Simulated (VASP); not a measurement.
## Run report: SnS, optical-spectrum calculation (part 4 of 4)

The same run, continued: SnS (Pnma, 8 atoms in the cell); Kohn-Sham DFT of a periodic cell, PBE, VASP PAW PBE potentials, recommended, no spin polarisation (VASP 6.6.1); cutoff 420 eV, 3×8×7 k-mesh, Gaussian smearing of 0.02 eV. The structure derives from an entry of the Crystallography Open Database.

Geometry of the input (Å; fractional positions):
```
11.2000  0.0000  0.0000
0.0000  3.9870  0.0000
0.0000  0.0000  4.3340
Sn 0.1194  0.2500  0.1198
Sn 0.3806  0.7500  0.6198
Sn 0.6194  0.2500  0.3802
Sn 0.8806  0.7500  0.8802
S  0.8508  0.2500  0.4793
S  0.6492  0.7500  0.9793
S  0.3508  0.2500  0.0207
S  0.1492  0.7500  0.5207
```

Parts of OUTCAR, continued
```
    22.88339     0.19083     0.18271     0.16216     0.00000    -0.00000     0.00000
    23.28485     0.28067     0.25846     0.27802     0.00000    -0.00000     0.00000
    23.68631     0.19927     0.19624     0.19460     0.00000    -0.00000     0.00000
    24.08778     0.22432     0.19740     0.21174     0.00000     0.00000     0.00000
    24.48924     0.30766     0.26955     0.26815     0.00000    -0.00000     0.00000
    24.89070     0.26718     0.21807     0.27419     0.00000     0.00000     0.00000
    25.29217     0.15081     0.14685     0.17264     0.00000     0.00000     0.00000
    25.69363     0.23315     0.26723     0.25040     0.00000     0.00000     0.00000
    26.09509     0.17047     0.19800     0.18658     0.00000     0.00000     0.00000
    26.49655     0.15662     0.14917     0.16579     0.00000     0.00000     0.00000
    26.89802     0.12903     0.12354     0.12511     0.00000     0.00000     0.00000
    27.29948     0.07990     0.05685     0.06887     0.00000    -0.00000     0.00000
    27.70094     0.07702     0.08752     0.09248     0.00000    -0.00000     0.00000
    28.10241     0.08043     0.06123     0.07121     0.00000    -0.00000     0.00000
    28.50387     0.05359     0.04932     0.04660     0.00000    -0.00000     0.00000
    28.90533     0.07249     0.13468     0.09599     0.00000     0.00000     0.00000
    29.30680     0.07318     0.07941     0.07050     0.00000    -0.00000     0.00000
    29.70826     0.08510     0.07564     0.08688     0.00000    -0.00000     0.00000
    30.10972     0.06718     0.06680     0.06937     0.00000    -0.00000     0.00000
    30.51118     0.10245     0.09184     0.09735     0.00000    -0.00000     0.00000
    30.91265     0.09275     0.09756     0.08029     0.00000     0.00000     0.00000
    31.31411     0.06716     0.05759     0.05290     0.00000     0.00000     0.00000
    31.71557     0.06725     0.07126     0.08384     0.00000    -0.00000     0.00000
    32.11704     0.03825     0.03730     0.04557     0.00000    -0.00000     0.00000
    32.51850     0.03124     0.03571     0.04767     0.00000     0.00000     0.00000
    32.91996     0.00997     0.01000     0.02109     0.00000     0.00000     0.00000
    33.32142     0.00381     0.00342     0.00381     0.00000    -0.00000     0.00000
    33.72289     0.00089     0.00088     0.00108     0.00000     0.00000     0.00000
    34.12435     0.00059     0.00059     0.00067     0.00000     0.00000     0.00000
    34.52581     0.00045     0.00045     0.00049     0.00000     0.00000     0.00000
    34.92728     0.00036     0.00036     0.00039     0.00000     0.00000     0.00000
    35.32874     0.00030     0.00030     0.00032     0.00000     0.00000     0.00000
    35.73020     0.00025     0.00025     0.00026     0.00000     0.00000     0.00000
    36.13167     0.00021     0.00022     0.00023     0.00000     0.00000     0.00000
    36.53313     0.00019     0.00019     0.00020     0.00000     0.00000     0.00000
    36.93459     0.00016     0.00016     0.00017     0.00000     0.00000     0.00000
    37.33605     0.00014     0.00014     0.00015     0.00000     0.00000     0.00000
    37.73752     0.00013     0.00013     0.00013     0.00000     0.00000     0.00000
    38.13898     0.00012     0.00012     0.00012     0.00000     0.00000     0.00000
    38.54044     0.00010     0.00010     0.00011     0.00000     0.00000     0.00000
    38.94191     0.00009     0.00009     0.00010     0.00000     0.00000     0.00000
    39.34337     0.00009     0.00009     0.00009     0.00000     0.00000     0.00000
    39.74483     0.00008     0.00008     0.00008     0.00000     0.00000     0.00000

  frequency dependent      REAL DIELECTRIC FUNCTION (independent particle, no local field effects) current-current
     E(ev)        X           Y           Z          XY          YZ          ZX
  --------------------------------------------------------------------------------------------------------------
     0.00000    16.57422    16.46023    15.49034     0.00000    -0.00000     0.00000
     0.40146    16.97707    16.81560    15.87774     0.00000    -0.00000     0.00000
     0.80293    18.43817    18.07775    17.40113     0.00000    -0.00000     0.00000
     1.20439    22.48756    21.44326    23.87660     0.00000    -0.00000     0.00000
     1.60585    34.05783    24.59540    17.94193     0.00000    -0.00000     0.00000
     2.00731     2.45998    28.65813    18.16383     0.00000     0.00000     0.00000
     2.40878     3.31240    17.11769    17.25961     0.00000    -0.00000     0.00000
     2.81024     8.95616    -1.11774     9.16295     0.00000     0.00000     0.00000
     3.21170    10.41838     1.45574     7.50712     0.00000    -0.00000     0.00000
     3.61317    10.26328     1.12303     1.73280     0.00000     0.00000     0.00000
     4.01463    -3.77382     1.58790    -3.80176     0.00000     0.00000     0.00000
     4.41609    -1.23512    -2.80009    -6.00798     0.00000    -0.00000     0.00000
     4.81756     0.10856    -2.40684    -4.60549     0.00000     0.00000     0.00000
     5.21902    -3.57316    -4.46087    -3.70557     0.00000     0.00000     0.00000
     5.62048    -3.52970    -4.74242    -3.68813     0.00000    -0.00000     0.00000
     6.02194    -5.08247    -3.21282    -4.30118     0.00000    -0.00000     0.00000
     6.42341    -4.48783    -4.20718    -3.94002     0.00000    -0.00000     0.00000
     6.82487    -3.15345    -3.96680    -3.54601     0.00000    -0.00000     0.00000
     7.22633    -2.89814    -3.46686    -2.93644     0.00000     0.00000     0.00000
     7.62780    -1.99559    -2.74817    -1.88423     0.00000    -0.00000     0.00000
     8.02926    -2.62701    -1.98930    -1.83666     0.00000    -0.00000     0.00000
     8.43072    -2.41598    -2.33010    -1.65513     0.00000    -0.00000     0.00000
     8.83218    -1.67224    -2.46514    -2.07811     0.00000     0.00000     0.00000
     9.23365    -1.59054    -1.99926    -1.63311     0.00000     0.00000     0.00000
     9.63511    -2.34253    -1.94296    -1.75038     0.00000    -0.00000     0.00000
    10.03657    -2.33376    -2.01020    -1.35134     0.00000    -0.00000     0.00000
    10.43804    -2.08125    -2.04029    -2.02551     0.00000    -0.00000     0.00000
    10.83950    -1.69314    -1.73157    -1.55732     0.00000    -0.00000     0.00000
    11.24096    -1.85647    -1.42390    -2.04192     0.00000     0.00000     0.00000
    11.64243    -1.58936    -1.38610    -1.68137     0.00000     0.00000     0.00000
    12.04389    -1.42706    -1.25416    -1.35934     0.00000    -0.00000     0.00000
    12.44535    -1.27818    -1.13944    -1.27497     0.00000    -0.00000     0.00000
    12.84681    -1.07763    -1.08267    -1.12911     0.00000    -0.00000     0.00000
    13.24828    -0.90261    -0.93547    -1.04819     0.00000    -0.00000     0.00000
    13.64974    -0.78850    -0.79304    -0.87433     0.00000    -0.00000     0.00000
    14.05120    -0.67397    -0.63153    -0.70325     0.00000    -0.00000     0.00000
    14.45267    -0.51683    -0.56237    -0.66104     0.00000     0.00000     0.00000
    14.85413    -0.44351    -0.42113    -0.48133     0.00000     0.00000     0.00000
    15.25559    -0.36268    -0.29777    -0.35112     0.00000     0.00000     0.00000
    15.65706    -0.27835    -0.23282    -0.23719     0.00000     0.00000     0.00000
    16.05852    -0.16272    -0.16355    -0.18948     0.00000    -0.00000     0.00000
    16.45998    -0.10870    -0.08419    -0.08289     0.00000     0.00000     0.00000
    16.86144    -0.03082    -0.01345    -0.02641     0.00000    -0.00000     0.00000
    17.26291     0.02252     0.04713     0.01594     0.00000     0.00000     0.00000
    17.66437     0.08805     0.10947     0.08725     0.00000    -0.00000     0.00000
    18.06583     0.13930     0.17056     0.14221     0.00000     0.00000     0.00000
    18.46730     0.19774     0.21409     0.20441     0.00000    -0.00000     0.00000
    18.86876     0.24672     0.26824     0.25767     0.00000    -0.00000     0.00000
    19.27022     0.29848     0.31454     0.30626     0.00000     0.00000     0.00000
    19.67168     0.34625     0.36073     0.35477     0.00000     0.00000     0.00000
    20.07315     0.39050     0.40399     0.39869     0.00000    -0.00000     0.00000
    20.47461     0.43237     0.44514     0.44070     0.00000    -0.00000     0.00000
    20.87607     0.47354     0.48602     0.48206     0.00000    -0.00000     0.00000
    21.27754     0.51829     0.52953     0.52600     0.00000    -0.00000     0.00000
    21.67900     0.56785     0.57956     0.57596     0.00000    -0.00000     0.00000
    22.08046     0.63881     0.65125     0.64746     0.00000    -0.00000     0.00000
    22.48193     0.69474     0.69079     0.70203     0.00000    -0.00000     0.00000
    22.88339     0.71070     0.74096     0.74178     0.00000    -0.00000     0.00000
    23.28485     0.65816     0.65845     0.67850     0.00000     0.00000     0.00000
    23.68631     0.66126     0.68382     0.67268     0.00000    -0.00000     0.00000
    24.08778     0.71155     0.70130     0.69341     0.00000     0.00000     0.00000
    24.48924     0.54586     0.55944     0.58252     0.00000     0.00000     0.00000
    24.89070     0.54786     0.56219     0.58786     0.00000     0.00000     0.00000
    25.29217     0.59359     0.61125     0.60989     0.00000     0.00000     0.00000
    25.69363     0.52057     0.55337     0.51976     0.00000    -0.00000     0.00000
    26.09509     0.53858     0.51649     0.52740     0.00000     0.00000     0.00000
    26.49655     0.54591     0.51970     0.53816     0.00000    -0.00000     0.00000
    26.89802     0.51281     0.52433     0.50753     0.00000    -0.00000     0.00000
    27.29948     0.56766     0.55344     0.56406     0.00000    -0.00000     0.00000
    27.70094     0.57723     0.62781     0.59099     0.00000     0.00000     0.00000
    28.10241     0.60963     0.61293     0.60591     0.00000    -0.00000     0.00000
    28.50387     0.62597     0.65370     0.63432     0.00000     0.00000     0.00000
    28.90533     0.63213     0.63788     0.63430     0.00000     0.00000     0.00000
    29.30680     0.65813     0.63033     0.63688     0.00000    -0.00000     0.00000
    29.70826     0.63941     0.63452     0.63643     0.00000    -0.00000     0.00000
    30.10972     0.67280     0.67071     0.65477     0.00000    -0.00000     0.00000
    30.51118     0.68394     0.70460     0.68294     0.00000     0.00000     0.00000
    30.91265     0.68607     0.67428     0.67804     0.00000     0.00000     0.00000
    31.31411     0.64583     0.66267     0.66623     0.00000    -0.00000     0.00000
    31.71557     0.63737     0.64566     0.64574     0.00000    -0.00000     0.00000
    32.11704     0.63268     0.63812     0.64400     0.00000    -0.00000     0.00000
    32.51850     0.65113     0.65811     0.65356     0.00000     0.00000     0.00000
    32.91996     0.67032     0.67203     0.66779     0.00000    -0.00000     0.00000
    33.32142     0.69476     0.69692     0.69299     0.00000    -0.00000     0.00000
    33.72289     0.70820     0.71135     0.70763     0.00000    -0.00000     0.00000
    34.12435     0.72070     0.72375     0.72107     0.00000    -0.00000     0.00000
    34.52581     0.73125     0.73423     0.73206     0.00000    -0.00000     0.00000
    34.92728     0.74059     0.74351     0.74164     0.00000    -0.00000     0.00000
    35.32874     0.74905     0.75190     0.75025     0.00000    -0.00000     0.00000
    35.73020     0.75682     0.75962     0.75813     0.00000    -0.00000     0.00000
    36.13167     0.76404     0.76678     0.76541     0.00000    -0.00000     0.00000
    36.53313     0.77078     0.77347     0.77221     0.00000    -0.00000     0.00000
    36.93459     0.77713     0.77975     0.77858     0.00000    -0.00000     0.00000
    37.33605     0.78312     0.78569     0.78460     0.00000    -0.00000     0.00000
    37.73752     0.78879     0.79131     0.79029     0.00000    -0.00000     0.00000
    38.13898     0.79418     0.79665     0.79569     0.00000    -0.00000     0.00000
    38.54044     0.79932     0.80174     0.80083     0.00000    -0.00000     0.00000
    38.94191     0.80423     0.80660     0.80573     0.00000    -0.00000     0.00000
    39.34337     0.80891     0.81124     0.81042     0.00000    -0.00000     0.00000
    39.74483     0.81341     0.81568     0.81490     0.00000    -0.00000     0.00000
```

CONTCAR
```
SnS
   1.00000000000000
    11.1999999999999993    0.0000000000000000    0.0000000000000000
     0.0000000000000000    3.9870000000000001    0.0000000000000000
     0.0000000000000000    0.0000000000000000    4.3339999999999996
  Sn              S
     4     4
Direct
     0.1193999999999988    0.2500000000000000    0.1197999999999979
     0.3806000000000012    0.7500000000000000    0.6197999999999979
     0.6193999999999988    0.2500000000000000    0.3802000000000021
     0.8806000000000012    0.7500000000000000    0.8802000000000021
     0.8507999999999996    0.2500000000000000    0.4793000000000021
     0.6492000000000004    0.7500000000000000    0.9793000000000021
     0.3507999999999996    0.2500000000000000    0.0206999999999979
     0.1492000000000004    0.7500000000000000    0.5206999999999979

  0.00000000E+00  0.00000000E+00  0.00000000E+00
  0.00000000E+00  0.00000000E+00  0.00000000E+00
  0.00000000E+00  0.00000000E+00  0.00000000E+00
  0.00000000E+00  0.00000000E+00  0.00000000E+00
  0.00000000E+00  0.00000000E+00  0.00000000E+00
  0.00000000E+00  0.00000000E+00  0.00000000E+00
  0.00000000E+00  0.00000000E+00  0.00000000E+00
  0.00000000E+00  0.00000000E+00  0.00000000E+00
```

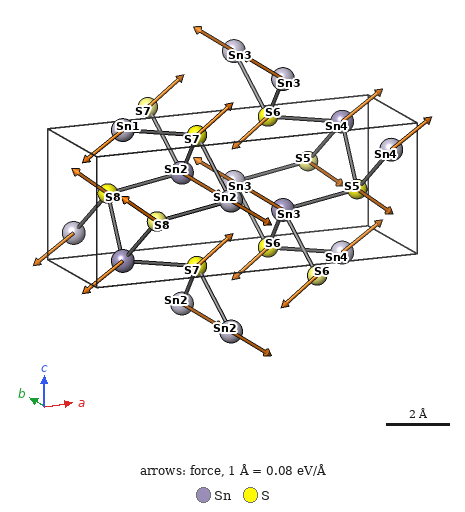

*Forces on the atoms as orange arrows (ball-and-stick view of the cell of the calculation, seen slightly off an axis; neighbours outside the cell are drawn fainter; atoms are numbered from 1 in the order of the input).*

The largest act on all 4 Sn atoms (0.14 eV/Å); all 4 S atoms (0.13 eV/Å). The geometry is not a stationary point of this energy.

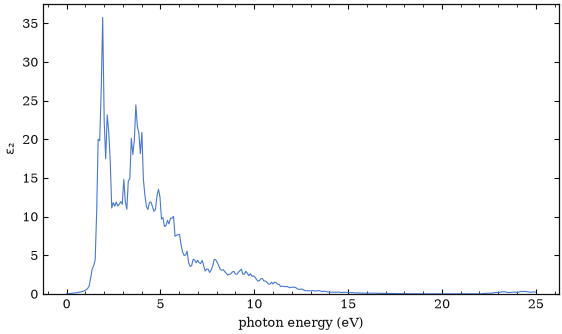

*Imaginary part of the dielectric function (first component that the program prints).*

The highest peak, 35.7, lies at 1.93 eV.

Results in brief

- outcome: converged
- space group (tolerance 0.01 Å): Pnma (62)
- electrons treated: 80
- free energy: −35.3954 eV
- Fermi energy of the self-consistent step: 6.323 eV
- gap on the k-point mesh: 0.92 eV
- pressure: 2.28 GPa
- largest force (length of the vector): 0.138 eV/Å
- wall time: 4.9 min
- peak memory: 0.68 GiB

Hardware: one MPI rank of Intel Xeon 6975P-C (Granite Rapids). The host was shared with other jobs.
